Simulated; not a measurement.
## Electronic structure of K₂PaF₇ in real space

```
CELL_PARAMETERS angstrom
13.76000 0.00000 0.00000
0.00000 6.74200 0.00000
-4.69156 0.00000 6.65810
ATOMIC_POSITIONS crystal
K 0.32539 0.00739 0.25511
K 0.82539 0.50739 0.25511
K 0.17461 0.50739 0.24489
K 0.67461 0.00739 0.24489
K 0.17461 0.49261 0.74489
K 0.67461 0.99261 0.74489
K 0.32539 0.99261 0.75511
K 0.82539 0.49261 0.75511
Pa 0.00000 0.02440 0.25000
Pa 0.50000 0.52440 0.25000
Pa 0.00000 0.97560 0.75000
Pa 0.50000 0.47560 0.75000
F 0.00000 0.35223 0.25000
F 0.50000 0.85223 0.25000
F 0.00000 0.64777 0.75000
F 0.50000 0.14777 0.75000
F 0.07635 0.13634 0.56697
F 0.57635 0.63634 0.56697
F 0.42365 0.63634 0.93303
F 0.92365 0.13634 0.93303
F 0.42365 0.36366 0.43303
F 0.92365 0.86366 0.43303
F 0.07635 0.86366 0.06697
F 0.57635 0.36366 0.06697
F 0.38666 0.27613 0.06702
F 0.88666 0.77613 0.06702
F 0.11334 0.77613 0.43298
F 0.61334 0.27613 0.43298
F 0.11334 0.22387 0.93298
F 0.61334 0.72387 0.93298
F 0.38666 0.72387 0.56702
F 0.88666 0.22387 0.56702
F 0.32196 0.61614 0.14648
F 0.82196 0.11614 0.14648
F 0.17804 0.11614 0.35352
F 0.67804 0.61614 0.35352
F 0.17804 0.88386 0.85352
F 0.67804 0.38386 0.85352
F 0.32196 0.38386 0.64648
F 0.82196 0.88386 0.64648
```

Space group C2/c.

Computed with DFT, PBE, plane-wave PAW, default files, scalar-relativistic.

Core electrons are frozen (PAW), and the valence fields are smoothed inside the atomic spheres.

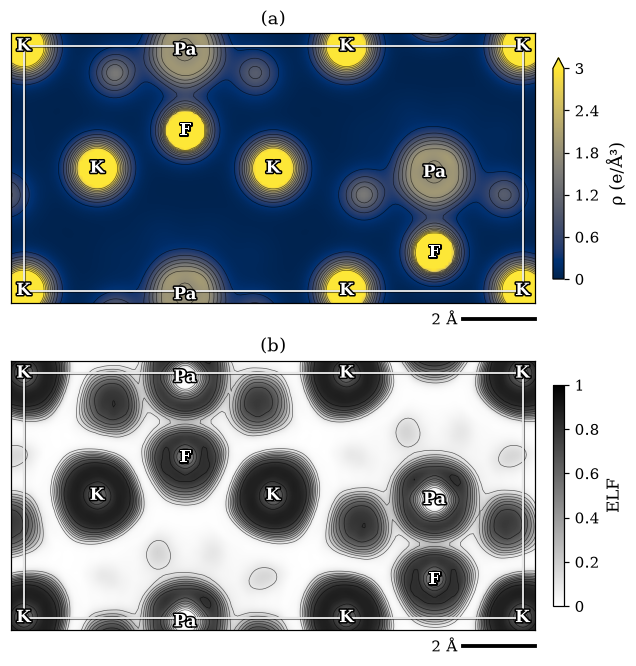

Figure 1. (a) valence charge density (pseudo); (b) ELF on the (001) plane of the conventional cell.

### Read the bonding off the picture.

- Atoms in the plane: K, Pa and F.
- Atoms just off the plane (F, 0.7 Å away) can leave unmarked features too.
- K–F (2.64 Å): the density is about 0.12 e/Å³ at the midpoint; the ELF is about 0 at the midpoint; a closed-shell, largely ionic contact.
- Between the atoms the lowest density in this plane is 0.01 e/Å³.
- The features right at K and Pa lie inside the PAW spheres, where the map follows smoothed inner orbitals and isn't to be read closely.

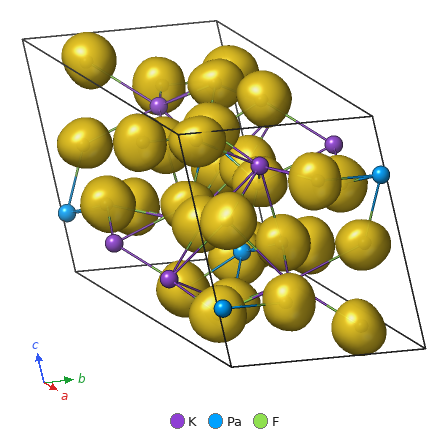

Figure 2. Isosurface of the ELF at 0.6 (yellow), seen slightly off an axis. Only the valence region is drawn (cores and ρ < 0.01 e/Å³ removed). Sticks mark near contacts.

### Describe the localisation domains.

At this value the surface marks out 28 regions wrapped around F (the valence shell of each), counted in one cell of 40 atoms. Any copies at cell faces, edges or corners count once.


Pa–F (2.17 Å): the ELF is about 0.40 at the midpoint and 0.30 at its lowest between the atoms; no localised pair shows between them.

### Does the calculation give a band gap?

It is gapped, with a Kohn–Sham gap of 4.1 eV on the k-point mesh (the band edges may lie off the mesh, which would make the gap smaller).

Timing: a run of the calculation behind this (20 atoms in its input) took 90 s on one thread of Intel Xeon 6975P-C (Granite Rapids). Command: `dft run input.yaml --threads 1 --pin off --max-ram 3072MiB --backend cpu --events-out ev --progress --plain --runs-dir out`. The host was shared, and the program was a development build.
